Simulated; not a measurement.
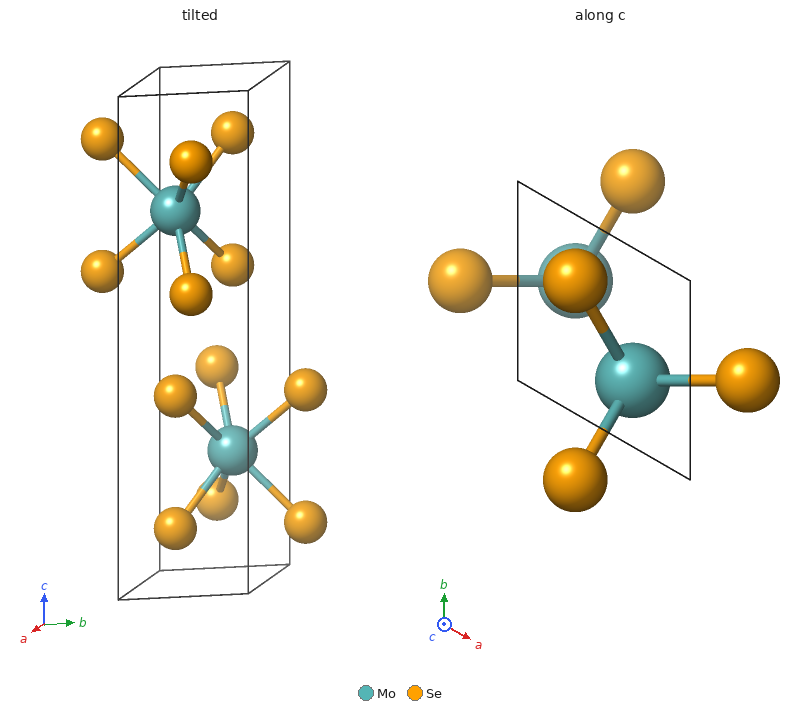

We look at a ball-and-stick model of the crystal slightly off an axis and along the c axis. The parallelepiped is the conventional unit cell. A few atoms beyond the faces are included. Cell: a = 3.28 Å, b = 3.28 Å, c = 12.73 Å, α = 90.00°, β = 90.00°, γ = 120.00°.

Starting structure: a structure as deposited in the Crystallography Open Database. Earlier steps of the study may have refined or changed the cell and positions. The program was used for an electronic-structure calculation on it.

What structure is drawn here?

Formula: MoSe$_{2}$. Space group: P6_3/mmc (No. 194). Lattice: primitive hexagonal. Among the common structure types it is 2H molybdenite (MoS₂) type. Content of the cell: 2 Mo, 4 Se (Z = 2). The Mo atoms are each bonded to six Se in a trigonal prismatic arrangement at about 2.5 Å. Each Se atom is coordinated by three Mo in a trigonal pyramidal arrangement at about 2.5 Å. Not all metal-metal contacts are counted. The bonds build MoSe2 layers parallel to (001).

Computational set-up: DFT PBEsol, scalar-relativistic, plane waves, PAW, a basis cut at 420 eV, a 12×12×2 sampling of the Brillouin zone, Gaussian smearing of 0.02 eV, no spin polarisation.

Predict the gap.

A semiconductor at this level, with a gap of 0.71 eV, indirect.

How are the electrons shared out in a Bader analysis?

Mo +0.93 e; Se -0.47 e.

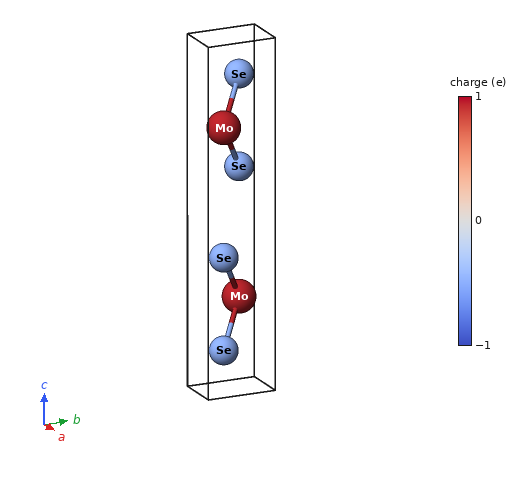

The atoms coloured by those charges. The run's cell of 6 atoms is drawn.

Do the forces and the stress vanish for this geometry?

No. The largest force is 0.26 eV/Å, on Se. The pressure is -1.0 GPa, so the cell would contract.

The PBEsol single point behind this (6 atoms in its input) needed 49 s of wall time on 2 threads of Arm Neoverse V2, with a peak memory of 0.75 GiB. Command: `dft run input.yaml --threads 2 --pin off --max-ram 5120MiB --backend cpu --events-out ev --progress --plain --runs-dir out`. The host was shared with other jobs. The program was a development build.
